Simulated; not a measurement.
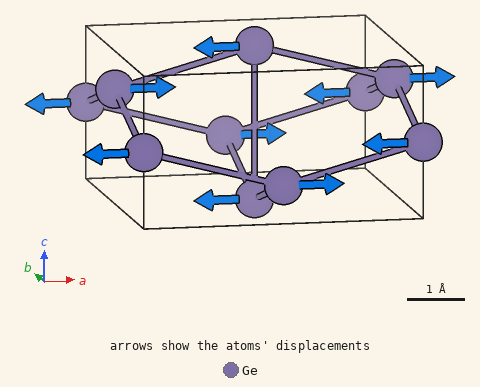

Normal modes of solid Ge, space group I4₁/amd (No. 141), at the zone centre. The optical levels lie at 73, 176 (×2) cm⁻¹. One mode is drawn. Displacements are drawn as blue arrows; their common scale and sign are arbitrary. Style: ball-and-stick. Shown: the conventional cell (2 times the calculation's cell), slightly off an axis. Lengths and directions refer to the drawn axes.

Level of theory: DFT LDA, scalar-relativistic, plane waves, PAW. Settings: plane-wave cutoff 420 eV; k-point mesh 16 × 16 × 16; occupations fermi dirac; smearing width 0.15 eV; no spin polarisation.

The frequencies depend somewhat on the k-mesh and the smearing.

Question: To which level does it belong?

Answer: The level at 176 cm⁻¹. This is the E_g mode (doubly degenerate; one member of the set is drawn), the highest optical level, Raman-active by symmetry. All motion is along a; atoms of one kind move against one another, with no net shift of their sublattice.

Run time: the LDA phonon run behind this took 87 s of wall time on one thread of Intel Xeon Platinum 8488C (Sapphire Rapids), with a peak memory of 1.5 GiB. The host was shared, so the time is rough. The program was a development build.
